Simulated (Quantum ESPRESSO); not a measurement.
Single-point calculation of CuCl2 (part 2 of 2)

The same run, continued: CuCl2 (I4/mmm, 3 atoms in the cell); Kohn-Sham DFT of a periodic cell, PBE, SSSP 1.3 efficiency PBE, no spin polarisation (Quantum ESPRESSO 7.5); cutoff 748.31 eV, 8×8×8 k-mesh, fermi-dirac of 0.05 eV. The structure derives from a Materials Project entry.

Geometry of the input (Å; fractional positions):
```
-2.2549  2.2549  6.8599
2.2549  -2.2549  6.8599
2.2549  2.2549  -6.8599
Cu 0.0000  0.0000  0.0000
Cl -0.0000  0.5000  0.5000
Cl 0.5000  0.0000  0.5000
```

**What the program printed, continued**
```
   -16.5941 -15.8356  -6.7596  -6.0201  -4.7724  -4.6084  -4.0887  -3.4766
    -3.4216  -3.4149  -2.9726  -2.7825  -2.3079   2.4885   4.2274   4.8671
     6.9877   7.7415   8.1927

          k = 0.6290 0.4194 0.0689 (  6484 PWs)   bands (ev):

   -16.3230 -15.9946  -7.4659  -6.2541  -5.5050  -4.6558  -4.4133  -3.3131
    -3.1356  -2.9860  -2.5883  -2.5813  -1.4507   3.8941   3.9739   5.3737
     6.5678   7.5943   7.9839

          k = 0.8387 0.6290 0.0689 (  6501 PWs)   bands (ev):

   -16.1181 -16.0924  -7.9977  -6.4088  -5.9127  -4.6684  -4.6058  -3.2793
    -3.0183  -2.6253  -2.4998  -2.1199  -0.5505   3.3164   5.3154   6.1762
     6.2505   6.9766   7.2937

          k = 0.4194 0.0000 0.1378 (  6467 PWs)   bands (ev):

   -16.6350 -15.8173  -6.6688  -5.8231  -4.6087  -4.5008  -3.8482  -3.7196
    -3.6970  -3.5033  -2.8321  -2.7996  -2.7148   2.3342   4.0933   5.1212
     6.9076   7.8223   8.4000

          k = 0.6290 0.2097 0.1378 (  6480 PWs)   bands (ev):

   -16.4106 -15.9800  -7.1360  -5.9233  -5.0737  -4.6669  -4.1524  -3.5101
    -3.3940  -3.3770  -2.7314  -2.5932  -2.2708   3.6248   4.3272   5.0880
     6.5668   7.6886   8.3457

          k = 0.8387 0.4194 0.1378 (  6492 PWs)   bands (ev):

   -16.1898 -16.1041  -7.6135  -6.2517  -5.6184  -4.6808  -4.4369  -3.3043
    -3.1582  -2.9532  -2.5080  -2.4171  -1.3835   3.7277   4.7366   5.9788
     6.1324   7.2678   7.4948

          k = 1.0484 0.6290 0.1378 (  6490 PWs)   bands (ev):

   -16.2102 -16.0322  -7.8428  -6.3811  -5.8063  -4.6561  -4.5676  -3.2860
    -3.0287  -2.7010  -2.5492  -2.2737  -0.7848   3.4638   4.8153   5.9404
     6.6316   6.9121   7.4567

          k = 0.2097-0.2097 0.1378 (  6461 PWs)   bands (ev):

   -16.7225 -15.7461  -6.3314  -6.0504  -4.5625  -4.4297  -3.9459  -3.6103
    -3.5319  -3.4480  -3.0275  -2.9700  -2.5326   1.6583   3.8411   5.3482
     6.9853   7.5427   8.1308

          k = 0.6290 0.0000 0.2068 (  6485 PWs)   bands (ev):

   -16.4435 -15.9767  -7.0341  -5.6495  -4.7821  -4.6723  -3.8858  -3.7851
    -3.6951  -3.5261  -2.7596  -2.6386  -2.5974   3.5602   4.3863   5.1713
     6.4509   7.6472   8.4269

          k = 0.8387 0.2097 0.2068 (  6493 PWs)   bands (ev):

   -16.2585 -16.1158  -7.2764  -5.8644  -5.2040  -4.6932  -4.1683  -3.5378
    -3.3873  -3.3651  -2.5799  -2.5160  -2.3222   4.1166   4.4287   5.7969
     6.0031   7.5065   7.7158

          k = 1.0484 0.4194 0.2068 (  6496 PWs)   bands (ev):

   -16.3230 -15.9946  -7.4660  -6.2542  -5.5049  -4.6586  -4.4124  -3.3127
    -3.1352  -2.9885  -2.5884  -2.5805  -1.4506   3.8121   4.1417   5.6222
     6.4792   7.0885   8.1006

          k = 0.2097-0.4194 0.2068 (  6479 PWs)   bands (ev):

   -16.5940 -15.8356  -6.7596  -6.0202  -4.7723  -4.6110  -4.0885  -3.4766
    -3.4228  -3.4144  -2.9722  -2.7821  -2.3078   2.5240   4.1592   5.0592
     6.7644   7.9030   8.0284

          k =-0.8387-0.0000-0.2757 (  6484 PWs)   bands (ev):

   -16.2862 -16.1207  -7.1693  -5.5390  -4.9332  -4.6983  -3.8947  -3.8268
    -3.6943  -3.5305  -2.7288  -2.6109  -2.5193   4.2587   4.3343   5.8294
     5.8763   7.5926   7.7919

          k =-0.6290 0.2097-0.2757 (  6497 PWs)   bands (ev):

   -16.4106 -15.9800  -7.1360  -5.9233  -5.0737  -4.6684  -4.1525  -3.5101
    -3.3937  -3.3778  -2.7313  -2.5932  -2.2706   3.6955   4.2285   5.3474
     6.3810   7.3429   8.4440

          k =-0.4194 0.4194-0.2757 (  6487 PWs)   bands (ev):

   -16.4808 -15.8933  -7.0942  -6.2172  -5.1962  -4.6235  -4.3061  -3.3423
    -3.1349  -3.0867  -2.9866  -2.7126  -1.7564   3.1139   4.1198   5.1236
     6.6658   7.6554   7.9523

          k = 0.4194 0.4194 0.1378 (  6492 PWs)   bands (ev):

   -16.4808 -15.8933  -7.0941  -6.2172  -5.1963  -4.6207  -4.3069  -3.3427
    -3.1328  -3.0872  -2.9865  -2.7135  -1.7564   3.0560   4.2613   4.8149
     6.8162   7.9005   7.9020

          k = 0.6290 0.6290 0.1378 (  6498 PWs)   bands (ev):

   -16.2102 -16.0321  -7.8427  -6.3811  -5.8063  -4.6530  -4.5697  -3.2863
    -3.0289  -2.6975  -2.5515  -2.2737  -0.7848   3.4938   4.6030   5.9812
     6.4677   7.0966   7.6150

          k = 0.8387 0.8387 0.1378 (  6496 PWs)   bands (ev):

   -16.0875 -16.0874  -8.1567  -6.4455  -6.0167  -4.6643  -4.6620  -3.2729
    -2.9951  -2.4976  -2.4952  -1.9748  -0.2253   3.1443   6.0162   6.0812
     6.3151   6.4799   7.1950

          k = 0.0000 0.0000 0.1378 (  6455 PWs)   bands (ev):

   -16.8158 -15.6823  -5.9892  -5.9892  -4.5229  -4.1464  -3.8060  -3.6996
    -3.6996  -3.4799  -3.1720  -2.8582  -2.8582   0.9952   3.5901   5.6539
     6.8601   8.0168   8.2481

          k = 0.6290 0.4194 0.2068 (  6495 PWs)   bands (ev):

   -16.3230 -15.9946  -7.4659  -6.2542  -5.5050  -4.6570  -4.4130  -3.3129
    -3.1354  -2.9870  -2.5883  -2.5810  -1.4507   3.8402   4.0649   5.4615
     6.5366   7.2991   8.1008

          k = 0.8387 0.6290 0.2068 (  6492 PWs)   bands (ev):

   -16.1181 -16.0924  -7.9977  -6.4088  -5.9127  -4.6683  -4.6058  -3.2793
    -3.0183  -2.6253  -2.4998  -2.1199  -0.5505   3.3171   5.3151   6.1908
     6.2342   7.0375   7.2160

          k = 0.0000-0.2097 0.2068 (  6461 PWs)   bands (ev):

   -16.7684 -15.7163  -6.2187  -5.9461  -4.5498  -4.2508  -3.7663  -3.7464
    -3.6988  -3.4784  -3.0413  -2.8692  -2.8101   1.3770   3.7484   5.4933
     6.9173   7.6684   8.1517

          k = 0.8387 0.4194 0.2757 (  6486 PWs)   bands (ev):

   -16.1898 -16.1041  -7.6135  -6.2517  -5.6184  -4.6808  -4.4369  -3.3043
    -3.1582  -2.9532  -2.5080  -2.4171  -1.3835   3.7268   4.7441   6.0016
     6.0928   7.3251   7.3336

          k = 1.0484 0.6290 0.2757 (  6494 PWs)   bands (ev):

   -16.2102 -16.0321  -7.8428  -6.3811  -5.8063  -4.6546  -4.5686  -3.2861
    -3.0288  -2.6993  -2.5504  -2.2737  -0.7848   3.4781   4.7064   5.9527
     6.6486   6.8248   7.5627

          k =-0.0000-0.4194 0.2757 (  6467 PWs)   bands (ev):

   -16.6350 -15.8173  -6.6688  -5.8232  -4.6122  -4.5008  -3.8492  -3.7195
    -3.6969  -3.5030  -2.8311  -2.7994  -2.7148   2.3779   4.0706   5.3147
     6.6262   8.0158   8.0800

          k = 0.2097-0.2097 0.2757 (  6472 PWs)   bands (ev):

   -16.7225 -15.7461  -6.3315  -6.0504  -4.5676  -4.4297  -3.9455  -3.6103
    -3.5330  -3.4473  -3.0269  -2.9692  -2.5326   1.6910   3.8869   5.3966
     6.7361   7.7288   8.2181

          k =-1.6775-0.6290-0.2068 (  6476 PWs)   bands (ev):

   -16.4434 -15.9767  -7.0341  -5.6495  -4.7821  -4.6740  -3.8867  -3.7850
    -3.6950  -3.5260  -2.7589  -2.6386  -2.5974   3.6467   4.2594   5.5299
     6.2212   7.1769   8.6052

          k =-1.4678-0.4194-0.2068 (  6478 PWs)   bands (ev):

   -16.5940 -15.8356  -6.7597  -6.0203  -4.7723  -4.6146  -4.0883  -3.4766
    -3.4242  -3.4140  -2.9717  -2.7816  -2.3076   2.5752   4.0935   5.3626
     6.4642   7.6895   8.0985

          k = 0.0000 0.8387-0.1378 (  6471 PWs)   bands (ev):

   -16.2862 -16.1207  -7.1693  -5.5390  -4.9332  -4.6983  -3.8947  -3.8268
    -3.6943  -3.5305  -2.7288  -2.6109  -2.5193   4.2684   4.3255   5.6552
     6.1087   7.4791   7.8131

          k =-1.4678-0.6290-0.1378 (  6495 PWs)   bands (ev):

   -16.4105 -15.9800  -7.1361  -5.9234  -5.0737  -4.6699  -4.1526  -3.5101
    -3.3934  -3.3786  -2.7311  -2.5931  -2.2703   3.7854   4.1318   5.6791
     6.2150   6.9413   8.5611

          k =-1.2581-0.4194-0.1378 (  6489 PWs)   bands (ev):

   -16.4807 -15.8933  -7.0943  -6.2172  -5.1962  -4.6264  -4.3053  -3.3419
    -3.1370  -3.0862  -2.9867  -2.7117  -1.7564   3.1775   4.0188   5.4837
     6.4250   7.4776   7.8888

          k = 0.0000 0.6290-0.0689 (  6479 PWs)   bands (ev):

   -16.4435 -15.9767  -7.0341  -5.6494  -4.7821  -4.6711  -3.8851  -3.7851
    -3.6951  -3.5262  -2.7602  -2.6386  -2.5973   3.5065   4.5313   4.9070
     6.6467   7.8832   8.4311

          k = 0.2097 0.8387-0.0689 (  6490 PWs)   bands (ev):

   -16.2585 -16.1158  -7.2764  -5.8644  -5.2040  -4.6932  -4.1683  -3.5378
    -3.3873  -3.3651  -2.5799  -2.5160  -2.3222   4.1260   4.4140   5.6973
     6.1698   7.4637   7.7155

          k =-1.2581-0.6290-0.0689 (  6490 PWs)   bands (ev):

   -16.3230 -15.9946  -7.4660  -6.2542  -5.5049  -4.6598  -4.4120  -3.3125
    -3.1350  -2.9896  -2.5884  -2.5801  -1.4506   3.8015   4.1839   5.7789
     6.4260   6.9811   8.0415

          k = 0.0000 0.4194 0.0000 (  6450 PWs)   bands (ev):

   -16.6350 -15.8173  -6.6687  -5.8231  -4.6072  -4.5008  -3.8478  -3.7196
    -3.6970  -3.5034  -2.8326  -2.7997  -2.7148   2.3162   4.1062   5.0478
     7.0696   7.6758   8.3682

          k = 0.2097 0.6290 0.0000 (  6491 PWs)   bands (ev):

   -16.4106 -15.9800  -7.1360  -5.9233  -5.0738  -4.6662  -4.1524  -3.5101
    -3.3941  -3.3767  -2.7315  -2.5933  -2.2710   3.5985   4.3773   4.9822
     6.6525   7.8616   8.2866

          k = 0.4194 0.8387 0.0000 (  6501 PWs)   bands (ev):

   -16.1898 -16.1041  -7.6135  -6.2517  -5.6184  -4.6808  -4.4369  -3.3043
    -3.1582  -2.9532  -2.5080  -2.4171  -1.3835   3.7286   4.7292   5.9648
     6.1631   7.2507   7.7809

          k =-1.0484-0.6290 0.0000 (  6480 PWs)   bands (ev):

   -16.2102 -16.0322  -7.8428  -6.3811  -5.8062  -4.6567  -4.5671  -3.2859
    -3.0286  -2.7017  -2.5488  -2.2738  -0.7848   3.4581   4.8624   5.9402
     6.5636   7.0592   7.5623

          k = 0.8387 0.8387 0.2757 (  6480 PWs)   bands (ev):

   -16.0875 -16.0875  -8.1567  -6.4455  -6.0167  -4.6632  -4.6632  -3.2729
    -2.9951  -2.4964  -2.4964  -1.9748  -0.2253   3.1450   5.9444   6.1960
     6.1960   6.6183   7.2831

          k = 0.0000 0.0000 0.2757 (  6463 PWs)   bands (ev):

   -16.8158 -15.6823  -5.9893  -5.9893  -4.5296  -4.1464  -3.8060  -3.6996
    -3.6996  -3.4789  -3.1710  -2.8582  -2.8582   1.0216   3.6852   5.4535
     7.0193   8.1051   8.2495

          k =-0.0000-0.2097 0.3446 (  6482 PWs)   bands (ev):

   -16.7683 -15.7163  -6.2188  -5.9462  -4.5559  -4.2508  -3.7666  -3.7464
    -3.6988  -3.4776  -3.0405  -2.8686  -2.8101   1.4087   3.8363   5.3976
     6.8872   7.7490   8.2531

          k =-1.6775-0.4194-0.1378 (  6473 PWs)   bands (ev):

   -16.6349 -15.8174  -6.6689  -5.8232  -4.6157  -4.5007  -3.8502  -3.7195
    -3.6969  -3.5028  -2.8301  -2.7992  -2.7148   2.4221   4.0579   5.5600
     6.3777   7.5446   8.2866

          k =-1.4678-0.2097-0.1378 (  6484 PWs)   bands (ev):

   -16.7224 -15.7461  -6.3316  -6.0505  -4.5726  -4.4297  -3.9451  -3.6104
    -3.5341  -3.4467  -3.0263  -2.9684  -2.5326   1.7235   3.9431   5.4249
     6.5864   7.7891   8.3596

          k = 0.0000 1.0484-0.0689 (  6486 PWs)   bands (ev):

   -16.4434 -15.9767  -7.0342  -5.6496  -4.7821  -4.6752  -3.8874  -3.7850
    -3.6950  -3.5259  -2.7583  -2.6386  -2.5975   3.7207   4.1790   5.9142
     6.0755   6.7081   8.8070

          k =-1.4678-0.4194-0.0689 (  6488 PWs)   bands (ev):

   -16.5940 -15.8356  -6.7598  -6.0203  -4.7723  -4.6172  -4.0881  -3.4766
    -3.4251  -3.4137  -2.9713  -2.7812  -2.3075   2.6122   4.0587   5.7158
     6.1326   7.4451   8.2005

          k = 0.0000 0.8387 0.0000 (  6494 PWs)   bands (ev):

   -16.2862 -16.1207  -7.1693  -5.5390  -4.9332  -4.6983  -3.8947  -3.8268
    -3.6943  -3.5305  -2.7288  -2.6109  -2.5193   4.2834   4.3113   5.5840
     6.2494   7.3658   7.8241

          k = 0.2097 1.0484 0.0000 (  6482 PWs)   bands (ev):

   -16.4105 -15.9800  -7.1361  -5.9234  -5.0736  -4.6705  -4.1526  -3.5101
    -3.3932  -3.3789  -2.7311  -2.5931  -2.2702   3.8367   4.0814   5.8955
     6.1448   6.7009   8.6583

          k =-1.2581-0.4194 0.0000 (  6478 PWs)   bands (ev):

   -16.4807 -15.8933  -7.0943  -6.2172  -5.1961  -4.6276  -4.3050  -3.3418
    -3.1378  -3.0861  -2.9867  -2.7113  -1.7564   3.2060   3.9809   5.7270
     6.2236   7.4147   7.8046

          k =-0.0000 0.0000 0.4135 (  6518 PWs)   bands (ev):

   -16.8157 -15.6823  -5.9894  -5.9894  -4.5362  -4.1465  -3.8060  -3.6995
    -3.6995  -3.4779  -3.1700  -2.8582  -2.8582   1.0478   3.8076   5.2279
     7.2671   8.0254   8.2082

          k =-1.6775-0.2097-0.0689 (  6473 PWs)   bands (ev):

   -16.7683 -15.7163  -6.2189  -5.9463  -4.5602  -4.2508  -3.7669  -3.7464
    -3.6987  -3.4771  -3.0400  -2.8682  -2.8101   1.4310   3.9141   5.2957
     6.9431   7.7043   8.3367

          k = 0.0000 1.2581 0.0000 (  6468 PWs)   bands (ev):

   -16.6349 -15.8174  -6.6689  -5.8233  -4.6172  -4.5007  -3.8506  -3.7194
    -3.6969  -3.5027  -2.8296  -2.7991  -2.7148   2.4405   4.0553   5.7028
     6.2566   7.3513   8.3814

          k =-1.4678-0.2097 0.0000 (  6482 PWs)   bands (ev):

   -16.7224 -15.7461  -6.3317  -6.0506  -4.5747  -4.4297  -3.9449  -3.6104
    -3.5346  -3.4464  -3.0260  -2.9681  -2.5326   1.7369   3.9703   5.4267
     6.5462   7.7782   8.5499

          k =-1.6775-1.6775-0.5514 (  6522 PWs)   bands (ev):

   -16.8157 -15.6824  -5.9894  -5.9894  -4.5389  -4.1465  -3.8060  -3.6995
    -3.6995  -3.4774  -3.1696  -2.8582  -2.8582   1.0585   3.8714   5.1220
     7.5081   7.7251   8.2514

     the Fermi energy is    -2.1868 ev

!    total energy              =    -279.74879347 Ry
     estimated scf accuracy    <          2.8E-10 Ry
     smearing contrib. (-TS)   =      -0.00127319 Ry
     internal energy E=F+TS    =    -279.74752028 Ry

     The total energy is F=E-TS. E is the sum of the following terms:
     one-electron contribution =    -196.17790242 Ry
     hartree contribution      =     112.94120542 Ry
     xc contribution           =     -63.40934088 Ry
     ewald contribution        =     -43.27723574 Ry
     one-center paw contrib.   =     -89.82424665 Ry

     convergence has been achieved in  12 iterations

     negative rho (up, down):  2.929E-02 0.000E+00

     Forces acting on atoms (cartesian axes, Ry/au):

     atom    1 type  1   force =     0.00000000    0.00000000    0.00000000
     atom    2 type  2   force =    -0.00000000   -0.00000000    0.00000000
     atom    3 type  2   force =     0.00000000    0.00000000    0.00000000

     Total force =     0.000000     Total SCF correction =     0.000000

     Computing stress (Cartesian axis) and pressure

     negative rho (up, down):  2.929E-02 0.000E+00
          total   stress  (Ry/bohr**3)                   (kbar)     P=        2.49
   0.00002759   0.00000000  -0.00000000            4.06        0.00       -0.00
  -0.00000000   0.00002759  -0.00000000           -0.00        4.06       -0.00
   0.00000000  -0.00000000  -0.00000437            0.00       -0.00       -0.64

=------------------------------------------------------------------------------=
   JOB DONE.
=------------------------------------------------------------------------------=
```

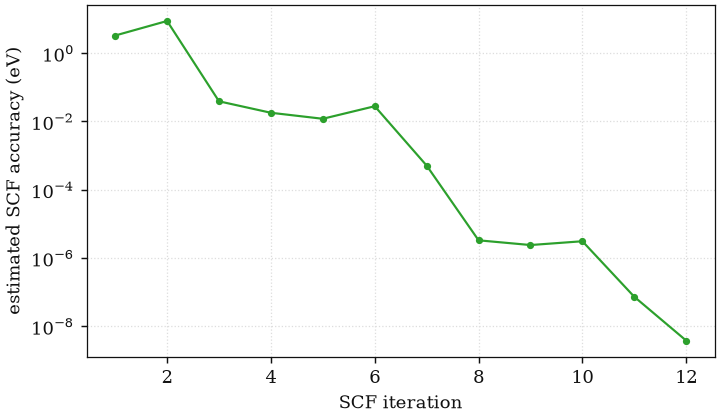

*Convergence of the self-consistent field: estimated SCF accuracy against the iteration.*

The field takes 12 iterations in all.

The PBE single point behind this (3 atoms in its input) took 3.9 min of wall time on 2 MPI ranks of Arm Neoverse V1. The command was `OMP_NUM_THREADS=1 mpirun -n 2 pw.x -nk 2 -in pw.in > pw.out`. The host was shared, so the time is rough.
